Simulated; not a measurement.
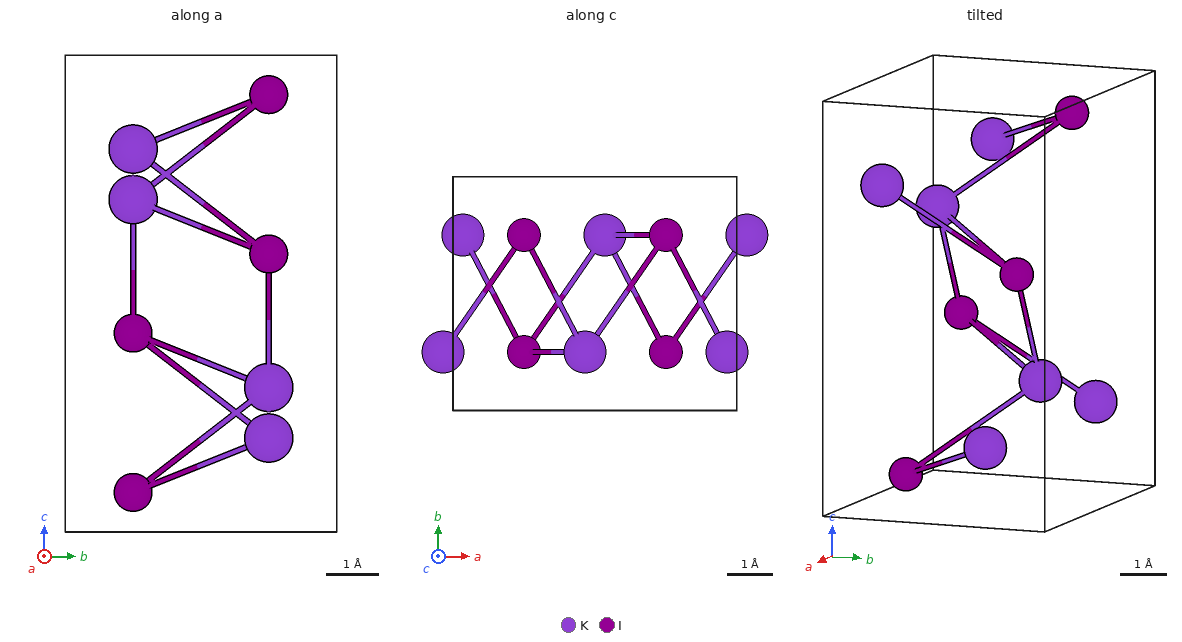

The figure gives a ball-and-stick picture of the atoms, viewed along the a axis, along the c axis and slightly off an axis. Lines trace the edges of the conventional unit cell.

- The formula is KI.
- Symmetry: Pnma (No. 62), primitive orthorhombic lattice.
- Cell content 4 K, 4 I; Z = 4.

The initial geometry was a structure as deposited in the Crystallography Open Database. Earlier steps of the study may have refined or changed the cell and positions. A calculation with the program used it as input.

At this level of theory the cell isn't at rest (force components up to 1.1 eV/Å), so its distances can differ from those at equilibrium, the more so the softer the solid.

Timing: the PBEsol single point behind this (16 atoms in its input) took 2.2 s on 4 threads of Arm Neoverse V1. The host was shared, so the time is rough. The program was a development build.
